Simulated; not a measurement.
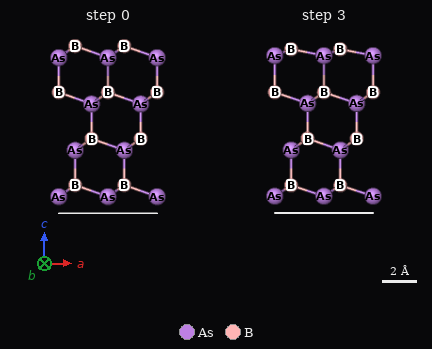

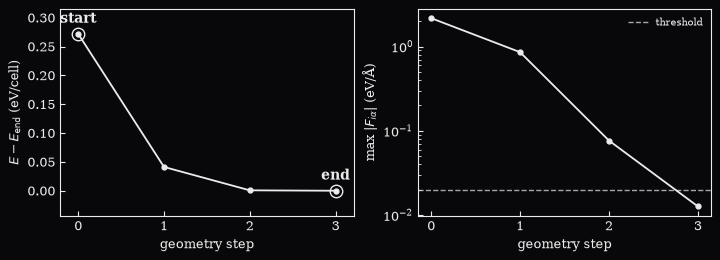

First and last geometry of a relaxation of a slab of composition BAs (cut from the F-43m phase), with the history of the run. The picture is a ball-and-stick view of the 2 × 1 repeat of the cell, outlined in the plane, without the vacuum, seen along the b axis.

Case: (1 1 1) slab, atoms relaxed. The slab is the (1 1 1) face of BAs.

Level of theory: DFT PBE, scalar-relativistic, plane waves, PAW.

Input file:
```yaml
crystal:
  lattice:
    - [3.4003508765, 0.0, 0.0]
    - [-1.7001754383, 2.9447902409, 0.0]
    - [0.0, 0.0, 24.0232183101]
  atoms:
    - { symbol: As, position: [0.0, 0.0, 0.3121979704] }
    - { symbol: B, position: [0.3333333333, 0.6666666667, 0.3410905904] }
    - { symbol: As, position: [0.3333333333, 0.6666666667, 0.4277684502] }
    - { symbol: B, position: [0.6666666667, 0.3333333333, 0.4566610701] }
    - { symbol: As, position: [0.6666666667, 0.3333333333, 0.5433389299] }
    - { symbol: B, position: [0.0, 0.0, 0.5722315498] }
    - { symbol: As, position: [0.0, 0.0, 0.6589094096] }
    - { symbol: B, position: [0.3333333333, 0.6666666667, 0.6878020296] }
basis:
  ecutwfc: 420
kpoints:
  mp_grid: { grid: [9, 9, 1] }
hamiltonian:
  xc: pbe
scf:
  occupations: { method: gaussian, width: 0.05 }
output:
  forces: true
  eigenvalues: true
relax:
  adjacent_minimum: "off"
  f_tol: 0.02
  max_steps: 60
efield:
  axis: 3
  dipole_correction: true
  ramp_width: 0.04
```

Command:
```bash
dft run input.yaml --threads 1 --pin off --max-ram 2560MiB --backend cpu --events-out ev --progress --plain --runs-dir out
```

### What do the curves and the structures tell?

It converged. The atom that moves furthest relative to the structure's centre is B8 (0.19 Å along the normal (−c)). Largest moves by element: B 0.19 Å, As 0.12 Å. The cell stays as it was. Among the contacts that change: B6–As7 2.082 → 2.199 Å, As7–B8 2.082 → 2.000 Å, B2–As3 2.082 → 2.115 Å, B4–As5 2.082 → 2.104 Å. Bond angles that change, for instance: B6–As7–B8 109.5° → 101.0°, B8–As7–B8 109.5° → 116.4°, As7–B8–As7 109.5° → 116.4°. Over 3 geometry steps the energy falls by 0.272 eV per cell of the calculation. The largest force component goes from 2.2 to 0.013 eV/Å. The run took 67 s on 1 thread of Arm Neoverse V1, on a shared host, peak memory 0.44 GiB.
